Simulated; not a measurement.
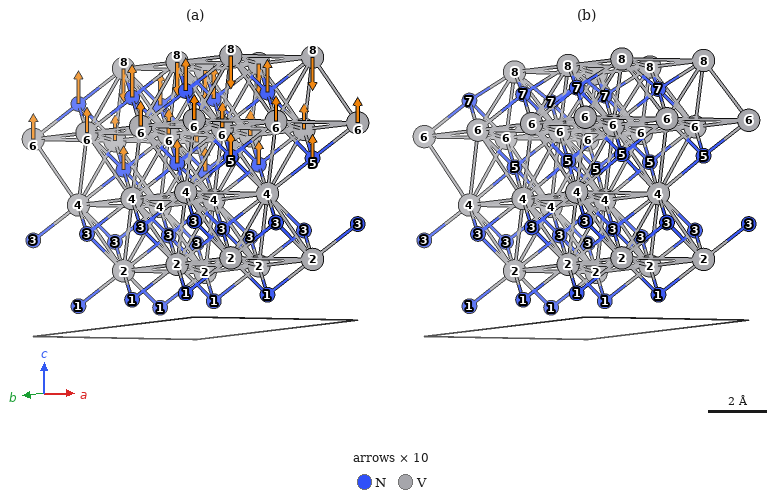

The structure of a slab of composition VN (cut from the Fm-3m phase) before (left) and after (right) a constrained relaxation, at one scale. The orange arrows give the displacements, magnified 10 times.

A ball-and-stick model of the 2 × 3 repeat of the cell, outlined in the plane, without the vacuum, seen from a free direction.

Case: clean slab, lower half held. The slab is the (1 1 1) face of VN. 4 atoms are held fixed.

All numbers below come from an electronic-structure code, DFT PBEsol, scalar-relativistic, plane waves, PAW.

Input file:
```yaml
crystal:
  lattice:
    - [2.8799338886, 0.0, 0.0]
    - [-1.4399669443, 2.4940959087, 0.0]
    - [0.0, 0.0, 25.2300966067]
  atoms:
    - { symbol: "N", position: [0.3333333333, 0.6666666667, 0.3368992253] }
    - { symbol: V, position: [0.6666666667, 0.3333333333, 0.3834994466] }
    - { symbol: "N", position: [0.0, 0.0, 0.430099668] }
    - { symbol: V, position: [0.3333333333, 0.6666666667, 0.4766998893] }
    - { symbol: "N", position: [0.6666666667, 0.3333333333, 0.5233001107] }
    - { symbol: V, position: [0.0, 0.0, 0.569900332] }
    - { symbol: "N", position: [0.3333333333, 0.6666666667, 0.6165005534] }
    - { symbol: V, position: [0.6666666667, 0.3333333333, 0.6631007747] }
basis:
  ecutwfc: 420
kpoints:
  mp_grid: { grid: [12, 12, 1] }
hamiltonian:
  xc: pbesol
scf:
  occupations: { method: gaussian, width: 0.1 }
output:
  forces: true
  eigenvalues: true
  write_density: true
  write_potential: true
  elf: true
  volumetric_format: npy
relax:
  adjacent_minimum: "off"
  f_tol: 0.03
  max_steps: 70
  constraints: [{ sites: [0, 1, 2, 3] }]
efield:
  axis: 3
  dipole_correction: true
  ramp_width: 0.04
```

Launched with:
```bash
dft run input.yaml --threads 4 --pin off --max-ram 10240MiB --backend cpu --events-out ev --progress --plain --runs-dir out
```

Question: What changed between the two?

Answer: After 4 accepted moves (5 points after the start) the energy has fallen by 0.307 eV per cell of the calculation. Largest force component left free by the constraints: 2.1 eV/Å at the start, 0.028 eV/Å at the end. 1 step only repeated the SCF at the same geometry. The largest moves, 0.12 Å, are those of N7 and V8. V8 goes along the normal (−c). By element the largest moves are V 0.12 Å, N 0.12 Å. The cell doesn't change. Some distances before and after: V6–V8 2.880 → 2.710 Å, N7–V8 2.036 → 1.909 Å, V4–V6 2.880 → 2.955 Å, V4–N5 2.036 → 2.087 Å. Among the angles between lasting bonds that change: V8–N7–V8 90.0° → 97.9°, V6–N7–V8 180.0° → 173.6°, V6–N7–V8 90.0° → 86.3°.
